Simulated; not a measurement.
# CuF2 (P4/mmm): density of states with PBEsol

Aim: the density of states of CuF2 with PBEsol.

All numbers are computed with an electronic-structure code; they aren't measurements. Logs are shortened: lines on timing, memory, paths and dates and some standing lists are left out, and cuts for length are marked.

## Step 1: Starting point

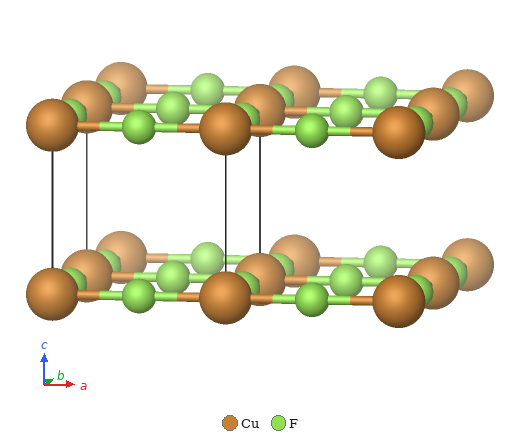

The structure, seen slightly off an axis (copper orange, fluorine green).

The cell comes from a database or a generator and needn't be the stable form of this composition.

## Step 2: Density of states, PBEsol

File input.yaml:

```yaml
crystal:
  lattice:
    - [3.747011, 0.0, 0.0]
    - [0.0, 3.747011, 0.0]
    - [0.0, 0.0, 3.607305]
  atoms:
    - { symbol: Cu, position: [0.0, 0.0, 0.0] }
    - { symbol: F, position: [0.0, 0.5, 0.0] }
    - { symbol: F, position: [0.5, 0.0, 0.0] }
hamiltonian:
  xc: pbesol
  pseudopotentials: { kind: paw }
kpoints:
  mp_grid: { grid: [6, 6, 6] }
scf:
  occupations: { method: fermi_dirac, width: 0.05 }
  n_extra_bands: 7
output:
  forces: true
  stress: true
  eigenvalues: true
  dos: { projected: false, de: 0.05, nscf_kmesh: { grid: [9, 9, 9] } }
```

Potentials or basis: built-in PAW.

Started as:

```sh
$ dft run input.yaml --threads 2 --pin off --max-ram 5632MiB --backend cpu --events-out ev --progress --plain --runs-dir out
```

What it wrote:

```text
Warning: RAYON_NUM_THREADS=2 ignored (pool sized by the plan → 2); use --threads N
scf.n_extra_bands = 7 over 17 filled bands (N_el = 33.0): the run solves 24 bands
Engine: dft, aarch64-unknown-linux-gnu
Pseudopotentials: kind: paw
Pseudopotential: Cu, paw, valence charge 19, recommended cutoff 420 eV (normal), Cu.paw
Pseudopotential: F, paw, valence charge 7, recommended cutoff 420 eV (normal), F.paw
Functional definition: PBEsol
  exchange = pbesol_x
  correlation = pbesol_c
Crystal: 3 atoms, lattice volume = 50.647 Å³
Basis set: ecut = 420 eV, 989 PW (Γ), exchange–correlation on 54×54×50 points (8 copies of the dense FFT grid, shifted against one another)
Bands: 24, of which v1, the nominal top of the filled ones, is band 17 counted from 1 (16 counted from 0)
Symmetry: 16 space group operations
Space group: P4/mmm (ITA 123), of the structure as read, at distance tolerance 3.7e-5 Å
k-points: 40 of 216
Non-local potential: Cu, projectors of the file, l = 0: 3, l = 1: 2, l = 2: 3, l = 3: 1
Non-local potential: F, projectors of the file, l = 0: 2, l = 1: 2, l = 2: 1
PAW form: soft (Blöchl's): semilocal exchange-correlation on the pseudo side does not see the compensation charge
PAW frozen core: Cu, regenerated for the run's functional, and the local potential with it (the file was generated under x = pbe(κ = 0.804, μ = 0.2195149727645171), c = pbe(β = 0.06672455060314922))
PAW frozen core: F, regenerated for the run's functional, and the local potential with it (the file was generated under x = pbe(κ = 0.804, μ = 0.2195149727645171), c = pbe(β = 0.06672455060314922))
PAW one-centre angular grid: Cu, 590 points (default); XC on 64 Gauss nodes
PAW one-centre angular grid: F, 110 points (default); XC on 64 Gauss nodes
Initial density: superposition of atomic densities (neutral atoms: chi_scale 0, normalization atom), corrected by the library's trained network
Initial wavefunctions: pseudopotential atomic-orbital guess
Functional: x = pbesol(κ = 0.804, μ = 0.12345679012345678), c = pbesol(β = 0.046)
SCF iter   1: F=—  HF=-8188.075618 eV  |F-HF|=—  |Δ(HF+E_count)|=         —  Δρ=1.32e-2  dr2=4.84e-2  ethr=1.77e-3  ⟨swp⟩=5.5  Hψ=4472  notcnv=0  defer=25
preconditioner: auto → LDOS  [metal: Δε(μ)=0.017 eV  Ē_g=17.261 eV  σ=0.050 eV  W_gap=0.09  n_scr=18 (ndim 8)  ℏωp=26.1 eV  f_vac=0.387  D(μ)=2.00/eV (n_scr^D=18)  β→1.0]
SCF iter   2: F=—  HF=-8188.093155 eV  |F-HF|=—  |Δ(HF+E_count)|=   1.75e-2  Δρ=1.84e-2  dr2=8.63e-2  ethr=1.47e-4  ⟨swp⟩=2.5  Hψ=2187  notcnv=0  defer=79
SCF iter   3: F=—  HF=-8188.061064 eV  |F-HF|=—  |Δ(HF+E_count)|=   3.21e-2  Δρ=1.23e-3  dr2=2.55e-4  ethr=1.47e-4  ⟨swp⟩=2.2  Hψ=1732  notcnv=0  defer=79
SCF iter   4: F=—  HF=-8188.061302 eV  |F-HF|=—  |Δ(HF+E_count)|=   2.38e-4  Δρ=1.12e-3  dr2=4.16e-4  ethr=7.72e-7  ⟨swp⟩=2.0  Hψ=1754  notcnv=0  defer=79
SCF iter   5: F=—  HF=-8188.061283 eV  |F-HF|=—  |Δ(HF+E_count)|=   1.92e-5  Δρ=8.44e-4  dr2=2.30e-4  ethr=7.72e-7  ⟨swp⟩=1.0  Hψ=881  notcnv=0  defer=79
SCF iter   6: F=—  HF=-8188.061244 eV  |F-HF|=—  |Δ(HF+E_count)|=   3.90e-5  Δρ=1.57e-4  dr2=7.50e-6  ethr=6.96e-7  ⟨swp⟩=2.0  Hψ=1073  notcnv=0  defer=79
SCF iter   7: F=—  HF=-8188.061320 eV  |F-HF|=—  |Δ(HF+E_count)|=   7.65e-5  Δρ=1.34e-5  dr2=4.07e-8  ethr=3.03e-10  ⟨swp⟩=8.1  Hψ=5124  notcnv=0
SCF iter   8: F=-8188.061320 eV  HF=-8188.061320 eV  |F-HF|=8.99e-10  |Δ(HF+E_count)|=   9.86e-9  Δρ=1.50e-6  dr2=4.39e-10  ethr=1.23e-10  ⟨swp⟩=3.1  Hψ=3261  notcnv=0
SCF 1 converged in 8 iterations: F = -8188.061320 eV  dr2 = 4.39e-10
NSCF: frozen V_eff on 75 k-points
SCF converged after 8 iterations
Free energy (F): -8188.061320 eV
Harris-Foulkes:  -8188.061320 eV  (|F-HF|=8.99e-10)
Internal energy: -8188.046485 eV  (E = F + TS)
E sigma→0 (E₀):  -8188.053903 eV
Entropy (-TS):   -0.014836 eV (-4.945 meV/atom)
Fermi energy:    1.659936 eV
--- Per-component energies (eV) ---
  E_band       = -731.200944
  E_kinetic    = 704.728234
  E_local      = -7695.090657  (includes V_loc(G=0)·N_el)
  E_nonlocal   = 541.278923
  E_hartree    = 3304.391705
  E_xc         = -242.182232
  E_vxc        = -312.697874  (∫ρ·V_xc dr)
  E_paw        = -2012.406413  (= ΣΔE_a)
  E_vpaw       = -578.207815  (= ΣTr[D̂ρ^β])
  E_aug_tail   = 0.004234  (compensation charges beyond the density's cutoff)
  E_ewald      = -2789.061366
  E_core_change = 0.291087  (= ΣΔE_core)
  E_smearing   = -0.014836  (= −TS)
  E_closure    = -0.000000  (closes the sum)
  Σ components = -8188.061320   (vs F -8188.061320, Δ=0.00e0)
--- Forces (eV/Å), atoms counted from 1 ---
  atom   1  Cu     0.00000000    -0.00000000     0.00000000
  atom   2  F     -0.00000000    -0.00000000     0.00000000
  atom   3  F      0.00000000     0.00000000     0.00000000
  max |Σ_I F_I| component: 1.31e-28 eV/Å
--- Stress (GPa, compression-positive) ---
       -4.544224       0.000000       0.000000
        0.000000      -4.544224       0.000000
        0.000000       0.000000      -0.010615
  P = ⅓ Tr σ = -3.0330 GPa (-30.330 kbar)
--- Band table (eV; the first three rows and the last of 40) ---
  k-point 0: bands = ["-109.9551", "-67.7177", "-67.7177", "-67.0057", "-20.7759", "-20.0647", "-3.4539", "-3.4539", "-1.6741", "-0.8245", "-0.7372", "-0.7372", "-0.3760", "-0.0516", "0.0417", "0.0417", "0.0893", "4.7816", "12.4320", "14.6529", "15.7201", "15.7201", "16.3728", "18.1000"]
  k-point 1: bands = ["-109.9552", "-67.7177", "-67.7177", "-67.0058", "-20.7687", "-20.0609", "-3.4398", "-3.4398", "-1.8754", "-0.8815", "-0.7317", "-0.7317", "-0.3743", "0.0228", "0.0228", "0.0793", "0.0896", "5.1564", "12.0560", "13.3308", "15.8168", "15.8168", "18.2609", "18.5069"]
  k-point 2: bands = ["-109.9551", "-67.7177", "-67.7177", "-67.0060", "-20.7540", "-20.0533", "-3.4111", "-3.4111", "-2.2083", "-0.9910", "-0.7204", "-0.7204", "-0.3708", "-0.0155", "-0.0155", "0.0901", "0.2833", "6.2081", "9.8878", "14.0107", "16.0534", "16.0534", "17.5930", "19.4512"]
  k-point 39: bands = ["-109.9551", "-67.7182", "-67.7182", "-67.0061", "-20.2258", "-20.2258", "-5.4186", "-4.5291", "-3.3244", "-2.2940", "-2.2940", "-0.0087", "0.7196", "0.9987", "1.0422", "1.0422", "3.2624", "7.4791", "12.6967", "12.7548", "14.3316", "14.3316", "14.9788", "14.9788"]
```

It took 2.8 s on 2 threads of Arm Neoverse V2, shared host; peak memory 0.33 GiB.

Results:

```
Free energy                          : -8188.0613 eV
Pressure                             : -3.0 GPa
Band gap on the k mesh               : none (metal or under the smearing width)
Density of states at the Fermi level : 1.18 states/eV per cell
```

Levels at points of the mesh, in eV from the Fermi level:
| k point | band 15 | band 16 | band 17 | band 18 | band 19 | band 20 |
| --- | --- | --- | --- | --- | --- | --- |
| (0.00, 0.00, 0.00) | -1.62 | -1.62 | -1.57 | 3.12 | 10.77 | 12.99 |
| (0.00, 0.00, -0.50) | -1.69 | -1.57 | -1.29 | 6.06 | 6.27 | 13.57 |
| (0.00, -0.50, 0.00) | -0.82 | -0.58 | -0.45 | 5.93 | 7.98 | 12.35 |
| (0.00, -0.50, -0.50) | -0.81 | -0.62 | -0.15 | 6.14 | 9.07 | 9.93 |
| (-0.50, -0.50, 0.00) | -0.57 | -0.57 | 1.60 | 7.78 | 9.42 | 9.42 |
| (-0.50, -0.50, -0.50) | -0.62 | -0.62 | 1.60 | 5.82 | 11.04 | 11.09 |

States per cell in windows of 0.5 eV (zero at the Fermi level; states under -8 eV left out):
```tsv
from (eV)	total
-8.0	0.00
-7.5	0.03
-7.0	0.76
-6.5	0.82
-6.0	0.91
-5.5	1.15
-5.0	0.74
-4.5	0.53
-4.0	2.79
-3.5	1.62
-3.0	1.37
-2.5	0.93
-2.0	1.64
-1.5	3.54
-1.0	3.64
-0.5	0.60
0.0	0.38
0.5	0.28
1.0	0.23
1.5	0.04
2.0	0.00
2.5	0.00
3.0	0.01
3.5	0.07
4.0	0.12
4.5	0.17
5.0	0.25
5.5	0.55
6.0	0.68
6.5	0.11
7.0	0.08
7.5	0.07
```

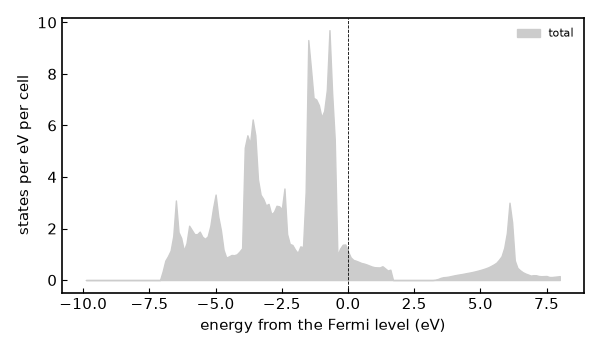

Density of states, up to where the computed bands end.

Caveat: the pressure holds a Pulay correction of +0.6 GPa for the finite cutoff; an odd number of electrons without spin polarisation forces a metal; a magnetic or distorted state may lie lower; the run has no spin polarisation, though such a crystal can be magnetic; semilocal functionals often make such compounds metallic where correlation or magnetic order opens a gap, which also shifts bond lengths.
